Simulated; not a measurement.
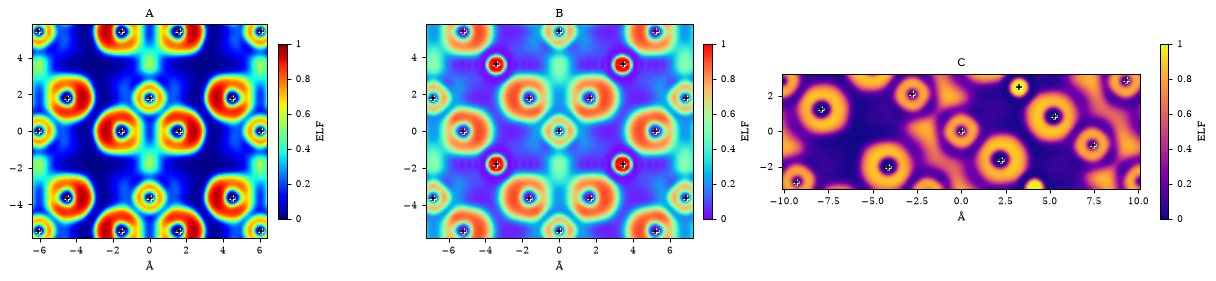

The electron localisation function of 3 systems, each on a plane through atoms (crosses mark nuclei in the plane).

Theory: DFT PBE+D3(BJ), scalar-relativistic, plane waves, PAW.

System 1: WS₂, the (110) plane of the conventional cell. Space group P6₃/mmc.

System 2: LiZr₄Br₄, the (010) plane of the conventional cell. Space group C2/m; a cell that goes back to a database of computed crystals (as listed there, or changed since), not necessarily the ambient phase; computed without spin polarisation.

```cif
data_structure
_symmetry_space_group_name_H-M 'P 1'
_symmetry_Int_Tables_number 1
_cell_length_a 19.5188
_cell_length_b 3.5235
_cell_length_c 5.8516
_cell_angle_alpha 90.027
_cell_angle_beta 98.680
_cell_angle_gamma 90.005
_cell_volume 397.84
loop_
_atom_site_label
_atom_site_type_symbol
_atom_site_fract_x
_atom_site_fract_y
_atom_site_fract_z
_atom_site_occupancy
Zr1 Zr 0.31248 0.49997 0.06683 1
Zr2 Zr 0.81248 0.99997 0.06683 1
Zr3 Zr 0.31191 0.00003 0.56746 1
Zr4 Zr 0.81191 0.50003 0.56746 1
Zr5 Zr 0.18752 0.00003 0.93317 1
Zr6 Zr 0.68752 0.50003 0.93317 1
Zr7 Zr 0.18809 0.49997 0.43254 1
Zr8 Zr 0.68809 0.99997 0.43254 1
Br1 Br 0.41606 0.50004 0.78192 1
Br2 Br 0.91606 0.00004 0.78192 1
Br3 Br 0.41334 0.00001 0.28702 1
Br4 Br 0.91334 0.50001 0.28702 1
Br5 Br 0.08394 0.99996 0.21808 1
Br6 Br 0.58394 0.49996 0.21808 1
Br7 Br 0.08666 0.49999 0.71298 1
Br8 Br 0.58666 0.99999 0.71298 1
Li1 Li 0.00000 0.50000 0.00000 1
Li2 Li 0.50000 0.00000 0.00000 1
```

System 3: LiWS₂, the (110) plane of the conventional cell. Space group P6₃/mmc.

Q: Match each panel to its system.

A: Panel A is system 1, WS₂: the plane holds W and S. W–S (2.41 Å): the ELF peaks at about 0.85 in the valence shell of S, 0.8 Å from its nucleus, and is about 0.50 at the midpoint. Panel B is system 3, LiWS₂: the plane holds W, S and Li. W–S (2.46 Å): the ELF peaks at about 0.85 in the valence shell of S, 0.8 Å from its nucleus, and is about 0.40 at the midpoint. Panel C is system 2, LiZr₄Br₄: the plane holds Zr, Br and Li. Li–Br (2.56 Å): the ELF is about 0.75 at the midpoint.

Cost: 3 timed runs behind this (PBE+D3(BJ) cell relaxation; inputs of 6 to 9 atoms) took 17 s to 5.3 min of wall time each, on 2 threads of AMD EPYC 7B13 (Zen 3) or Intel Xeon Platinum 8581C (Emerald Rapids). Launch command: `dft run input.yaml --threads 2 --pin off --max-ram 5120MiB --backend cpu --events-out ev --progress --plain --runs-dir out`. The hosts were shared, and the program was a development build.
